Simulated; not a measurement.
# Run report: P, geometry relaxation (part 3 of 3)

P (slab, 12 atoms in the cell); DFT PBE+D3(BJ), scalar-relativistic, plane waves, PAW, no spin polarisation; cutoff 420 eV, 10×8×1 k-mesh, Gaussian smearing of 0.01 eV. The structure derives from an entry of the Crystallography Open Database.

Geometry of the input (Å; fractional positions):
```
3.3228  0.0000  0.0000
0.0000  4.1648  0.0000
0.0000  0.0000  50.7268
P  0.0000  0.5719  0.3781
P  0.5000  0.9281  0.3781
P  0.5000  0.0719  0.4209
P  0.0000  0.4281  0.4209
P  0.5000  0.5719  0.4786
P  0.0000  0.9281  0.4786
P  0.0000  0.0719  0.5214
P  0.5000  0.4281  0.5214
P  0.0000  0.5719  0.5791
P  0.5000  0.9281  0.5791
P  0.5000  0.0719  0.6219
P  0.0000  0.4281  0.6219
```

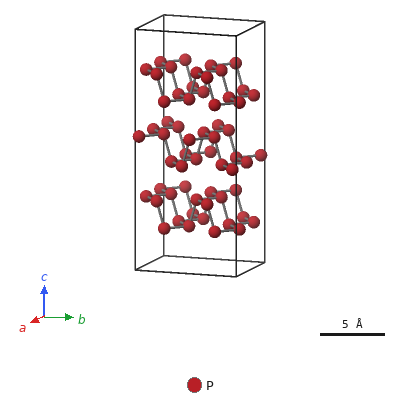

Fig. 1: The geometry at step 7 of the log (ball-and-stick view of the 2 × 2 repeat of the cell, with the vacuum cut short, seen slightly off an axis).

Key numbers:

- outcome: converged
- electrons treated: 60
- free energy: −9071.8953 eV
- vacuum level above the Fermi level, top face: 4.42 eV
- vacuum level above the Fermi level, bottom face: 4.42 eV
- Fermi energy: −4.417 eV
- gap on the k-point mesh: 0.03 eV
- final volume: 712.23 Å³
- vacuum level above the Fermi level (upper face): 4.42 eV
- largest force (length of the vector) at the end: 0.001 eV/Å
- hardware: 2 threads of AMD EPYC (Zen 3), 189 GiB of memory available, shared host
- wall time: 12 min (CPU time 23 min)
- peak memory: 1.3 GiB
